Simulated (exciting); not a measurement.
# ZrN (Fm-3m) in exciting: reference runs, part 2 of 2

exciting sodium. Earlier steps stand in the parts before.

## (5) Equation of state, PBE, 11.92 Å³/atom (volume scaled by 0.98)

Input file input.xml:

```xml
<input>
  <title>ZrN</title>
  <structure speciespath="./" tshift="false">
    <crystal scale="1">
      <basevect>0.000000000000 4.317198938710 4.317198938710</basevect>
      <basevect>4.317198938710 0.000000000000 4.317198938710</basevect>
      <basevect>4.317198938710 4.317198938710 0.000000000000</basevect>
    </crystal>
    <species speciesfile="Zr.xml" rmt="2.3">
      <atom coord="0.500000000000 0.500000000000 0.500000000000"/>
    </species>
    <species speciesfile="N.xml" rmt="1.45">
      <atom coord="0.000000000000 0.000000000000 0.000000000000"/>
    </species>
  </structure>
  <groundstate do="fromscratch" ngridk="10 10 10" rgkmax="7.5" gmaxvr="14" lmaxapw="10" lmaxmat="10" lmaxvr="8" xctype="GGA_PBE" stype="Fermi Dirac" swidth="0.00183747" nempty="14" ValenceRelativity="iora*" epsengy="1e-05" epspot="1e-05" maxscl="60" outputlevel="normal"/>
</input>
```

Potentials or basis: all-electron LAPW+lo, shipped species files, valence relativity iora*.

The run is started by

```
OMP_NUM_THREADS=1 exciting_smp
```

INFO.OUT:

```text
================================================================================
EXCITING SODIUM started
[... 10 lines left out ...]

 Lattice vectors (cartesian) :
      0.0000000000      4.3171989387      4.3171989387
      4.3171989387      0.0000000000      4.3171989387
      4.3171989387      4.3171989387      0.0000000000

 Reciprocal lattice vectors (cartesian) :
     -0.7276923529      0.7276923529      0.7276923529
      0.7276923529     -0.7276923529      0.7276923529
      0.7276923529      0.7276923529     -0.7276923529

 Unit cell volume                           :     160.9296921656
 Brillouin zone volume                      :       1.5413576581

 Species :    1 (Zr)
     parameters loaded from                 :    Zr.xml
     name                                   :    zirconium
     nuclear charge                         :     -40.00000000
     electronic charge                      :      40.00000000
     atomic mass                            :  166291.17910000
     muffin-tin radius                      :       2.30000000
     # of radial points in muffin-tin       :     400

     atomic positions (lattice) :
       1 :   0.50000000  0.50000000  0.50000000

 Species :    2 (N)
     parameters loaded from                 :    N.xml
     name                                   :    nitrogen
     nuclear charge                         :      -7.00000000
     electronic charge                      :       7.00000000
     atomic mass                            :   25532.72506000
     muffin-tin radius                      :       1.45000000
     # of radial points in muffin-tin       :     250

     atomic positions (lattice) :
       1 :   0.00000000  0.00000000  0.00000000

 Total number of atoms per unit cell        :       2

 Spin treatment                             :    spin-unpolarised

 Number of Bravais lattice symmetries       :      48
 Number of crystal symmetries               :      48

 k-point grid                               :      10   10   10
 Total number of k-points                   :      47
 k-point set is reduced with crystal symmetries

 R^MT_min * |G+k|_max (rgkmax)              :       7.50000000
 Species with R^MT_min                      :       2 (N)
 Maximum |G+k| for APW functions            :       5.17241379
 Maximum |G| for potential and density      :      14.00000000

 G-vector grid sizes                        :      30    30    30
 Total number of G-vectors                  :    7391

 Maximum angular momentum used for
     APW functions                          :      10
     computing H and O matrix elements      :      10
     potential and density                  :       8
     inner part of muffin-tin               :       2

 Total nuclear charge                       :     -47.00000000
 Total electronic charge                    :      47.00000000
 Total core charge                          :      30.00000000
 Total valence charge                       :      17.00000000

 Number of empty states                     :      14
 Total number of valence states             :      23

 Maximum Hamiltonian size                   :     405
 Maximum number of plane-waves              :     388
 Total number of local-orbitals             :      17

 Exchange-correlation type                  :      20
[... 23 lines left out ...]
+ SCF iteration number :    1                                                  +
++++++++++++++++++++++++++++++++++++++++++++++++++++++++++++++++++++++++++++++++
 Total energy                               :     -3650.02380023
 _______________________________________________________________
 Fermi energy                               :         0.49098820
 Kinetic energy                             :      3777.36723709
 Coulomb energy                             :     -7305.93837734
 Exchange energy                            :      -119.15792327
 Correlation energy                         :        -2.29473671

 DOS at Fermi energy (states/Ha/cell)       :        11.50868755

 Electron charges :
     core                                   :        30.00000000
     core leakage                           :         0.00003231
     valence                                :        17.00000000
     interstitial                           :         3.98176852
     charge in muffin-tin spheres :
                  atom     1    Zr          :        36.88165553
                  atom     2     N          :         6.13657595
     total charge in muffin-tins            :        43.01823148
     total charge                           :        47.00000000

++++++++++++++++++++++++++++++++++++++++++++++++++++++++++++++++++++++++++++++++
+ SCF iteration number :    2                                                  +
++++++++++++++++++++++++++++++++++++++++++++++++++++++++++++++++++++++++++++++++
 Total energy                               :     -3654.52852775
 _______________________________________________________________
 Fermi energy                               :         0.49580787
 Kinetic energy                             :      3773.64386428
 Coulomb energy                             :     -7306.83748680
 Exchange energy                            :      -119.02663749
 Correlation energy                         :        -2.30826774

 DOS at Fermi energy (states/Ha/cell)       :        24.94787985

 Electron charges :
     core                                   :        30.00000000
     core leakage                           :         0.00003170
     valence                                :        17.00000000
     interstitial                           :         4.19886810
     charge in muffin-tin spheres :
                  atom     1    Zr          :        37.23533753
                  atom     2     N          :         5.56579437
     total charge in muffin-tins            :        42.80113190
     total charge                           :        47.00000000
[... 393 lines left out ...]
 RMS change in effective potential (target) :  0.102013E-06  ( 0.100000E-04)
 Absolute change in total energy   (target) :  0.215433E-05  ( 0.100000E-04)
 Charge distance                   (target) :  0.382743E-07  ( 0.100000E-04)

++++++++++++++++++++++++++++++++++++++++++++++++++++++++++++++++++++++++++++++++
+ SCF iteration number :   17                                                  +
++++++++++++++++++++++++++++++++++++++++++++++++++++++++++++++++++++++++++++++++
 Total energy                               :     -3654.10441886
 _______________________________________________________________
 Fermi energy                               :         0.51676937
 Kinetic energy                             :      3773.74725573
 Coulomb energy                             :     -7306.53912260
 Exchange energy                            :      -119.00190054
 Correlation energy                         :        -2.31065146

 DOS at Fermi energy (states/Ha/cell)       :        21.82126877

 Electron charges :
     core                                   :        30.00000000
     core leakage                           :         0.00003168
     valence                                :        17.00000000
     interstitial                           :         4.21644636
     charge in muffin-tin spheres :
                  atom     1    Zr          :        37.32157555
                  atom     2     N          :         5.46197809
     total charge in muffin-tins            :        42.78355364
     total charge                           :        47.00000000

 RMS change in effective potential (target) :  0.124874E-06  ( 0.100000E-04)
 Absolute change in total energy   (target) :  0.367143E-06  ( 0.100000E-04)
 Charge distance                   (target) :  0.359207E-08  ( 0.100000E-04)

++++++++++++++++++++++++++++++++++++++++++++++++++++++++++++++++++++++++++++++++
| Convergency criteria checked for the last 2 iterations                       +
| Convergence targets achieved. Performing final SCF iteration                 +
++++++++++++++++++++++++++++++++++++++++++++++++++++++++++++++++++++++++++++++++
 Total energy                               :     -3654.10441874
 _______________________________________________________________
 Fermi energy                               :         0.51676937
 Kinetic energy                             :      3773.74725589
 Coulomb energy                             :     -7306.53912263
 Exchange energy                            :      -119.00190055
 Correlation energy                         :        -2.31065146

 DOS at Fermi energy (states/Ha/cell)       :        21.82126997

 Electron charges :
     core                                   :        30.00000000
     core leakage                           :         0.00003168
     valence                                :        17.00000000
     interstitial                           :         4.21644634
     charge in muffin-tin spheres :
                  atom     1    Zr          :        37.32157553
                  atom     2     N          :         5.46197813
     total charge in muffin-tins            :        42.78355366
     total charge                           :        47.00000000

++++++++++++++++++++++++++++++++++++++++++++++++++++++++++++++++++++++++++++++++
[... 12 lines left out ...]
| EXCITING SODIUM stopped                                                      =
================================================================================
```

It took 2.8 min on 1 thread of Arm Neoverse V1, shared host; peak memory 0.13 GiB.

What came out:

```yaml
Free_energy: -99433.2530 eV
Band_gap_on_the_k_mesh: none (metal or under the smearing width)
All_electrons_inside_the_program's_atomic_spheres: Zr 37.32; N 5.46 (radii Zr 2.3, N 1.45 bohr)
```

Caveat: the log's total energy holds no entropy term; the free energy is that total less TS from the occupations.

## (6) Equation of state, PBE, 12.17 Å³/atom

Changes to input.xml since step 5:

```diff
@@ -4,5 +4,5 @@
     <crystal scale="1">
-      <basevect>0.000000000000 4.317198938710 4.317198938710</basevect>
-      <basevect>4.317198938710 0.000000000000 4.317198938710</basevect>
-      <basevect>4.317198938710 4.317198938710 0.000000000000</basevect>
+      <basevect>0.000000000000 4.346370086639 4.346370086639</basevect>
+      <basevect>4.346370086639 0.000000000000 4.346370086639</basevect>
+      <basevect>4.346370086639 4.346370086639 0.000000000000</basevect>
     </crystal>
```

Potentials or basis: all-electron LAPW+lo, shipped species files, valence relativity iora*.

The run is started by

```
OMP_NUM_THREADS=1 exciting_smp
```

Wall time 2.8 min (1 thread of Arm Neoverse V1, shared host); peak memory 0.13 GiB.

It converged, with:

- Free energy: -99433.2588 eV
- Band gap on the k mesh: none (metal or under the smearing width)
- All electrons inside the program's atomic spheres: Zr 37.29; N 5.45 (radii Zr 2.3, N 1.45 bohr)

Caveat: the log's total energy holds no entropy term; the free energy is that total less TS from the occupations.

## (7) Equation of state, PBE, 12.41 Å³/atom (volume scaled by 1.02)

Changes to input.xml since step 6:

```diff
@@ -4,5 +4,5 @@
     <crystal scale="1">
-      <basevect>0.000000000000 4.346370086639 4.346370086639</basevect>
-      <basevect>4.346370086639 0.000000000000 4.346370086639</basevect>
-      <basevect>4.346370086639 4.346370086639 0.000000000000</basevect>
+      <basevect>0.000000000000 4.375154833386 4.375154833386</basevect>
+      <basevect>4.375154833386 0.000000000000 4.375154833386</basevect>
+      <basevect>4.375154833386 4.375154833386 0.000000000000</basevect>
     </crystal>
```

The run is started by

```
OMP_NUM_THREADS=1 exciting_smp
```

Run time: 3.2 min. Hardware: 1 thread of Arm Neoverse V1, shared host; peak memory 0.13 GiB.

It converged, with:

```
Free energy                                       : -99433.2496 eV
Band gap on the k mesh                            : none (metal or under the smearing width)
All electrons inside the program's atomic spheres : Zr 37.27; N 5.44 (radii Zr 2.3, N 1.45 bohr)
```

Caveat: the log's total energy holds no entropy term; the free energy is that total less TS from the occupations.

## (8) Equation of state, PBE, 12.65 Å³/atom (volume scaled by 1.04)

Changes to input.xml since step 7:

```diff
@@ -4,5 +4,5 @@
     <crystal scale="1">
-      <basevect>0.000000000000 4.375154833386 4.375154833386</basevect>
-      <basevect>4.375154833386 0.000000000000 4.375154833386</basevect>
-      <basevect>4.375154833386 4.375154833386 0.000000000000</basevect>
+      <basevect>0.000000000000 4.403565725787 4.403565725787</basevect>
+      <basevect>4.403565725787 0.000000000000 4.403565725787</basevect>
+      <basevect>4.403565725787 4.403565725787 0.000000000000</basevect>
     </crystal>
```

The run is started by

```
OMP_NUM_THREADS=1 exciting_smp
```

Run time: 3.2 min. Hardware: 1 thread of Arm Neoverse V1, shared host; peak memory 0.13 GiB.

It converged, with:

| Property | Result |
| --- | --- |
| Free energy | -99433.2270 eV |
| Band gap on the k mesh | none (metal or under the smearing width) |
| All electrons inside the program's atomic spheres | Zr 37.24; N 5.42 (radii Zr 2.3, N 1.45 bohr) |

Caveat: the log's total energy holds no entropy term; the free energy is that total less TS from the occupations.

## (9) Equation of state, PBE, 12.90 Å³/atom (volume scaled by 1.06)

Changes to input.xml since step 8:

```diff
@@ -4,5 +4,5 @@
     <crystal scale="1">
-      <basevect>0.000000000000 4.403565725787 4.403565725787</basevect>
-      <basevect>4.403565725787 0.000000000000 4.403565725787</basevect>
-      <basevect>4.403565725787 4.403565725787 0.000000000000</basevect>
+      <basevect>0.000000000000 4.431614671384 4.431614671384</basevect>
+      <basevect>4.431614671384 0.000000000000 4.431614671384</basevect>
+      <basevect>4.431614671384 4.431614671384 0.000000000000</basevect>
     </crystal>
```

Potentials or basis: all-electron LAPW+lo, shipped species files, valence relativity iora*.

The run is started by

```
OMP_NUM_THREADS=1 exciting_smp
```

Wall time 3.5 min (1 thread of Arm Neoverse V1, shared host); peak memory 0.13 GiB.

Results (log left out):

| Quantity | Value |
| --- | --- |
| Free energy | -99433.1923 eV |
| Band gap on the k mesh | none (metal or under the smearing width) |
| All electrons inside the program's atomic spheres | Zr 37.22; N 5.41 (radii Zr 2.3, N 1.45 bohr) |

Caveat: the log's total energy holds no entropy term; the free energy is that total less TS from the occupations.

## (10) Equation of state, PBE

This step only gathers the single runs of the series.

Results:

| Item | Value |
| --- | --- |
| Equilibrium volume | 12.13 Å³/atom |
| Bulk modulus | 249 GPa |
| Pressure derivative of the bulk modulus | 4.4 |

Energy against volume, from the lowest point:
```tsv
volume (Å³/atom)	energy (meV/atom)
11.437	34.63
11.680	14.10
11.924	2.91
12.167	0.00
12.410	4.61
12.654	15.91
12.897	33.24
```

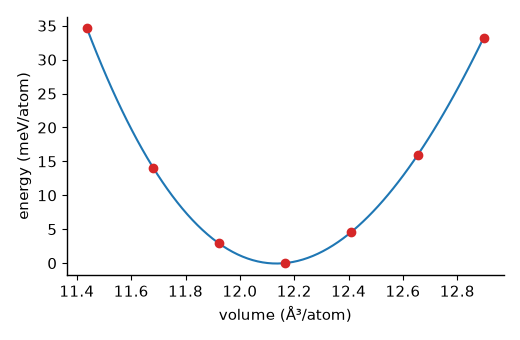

Energy against volume with the fitted curve.

PBE usually gives volumes a little too large and moduli too small. Zero-point motion and thermal expansion aren't in these numbers.
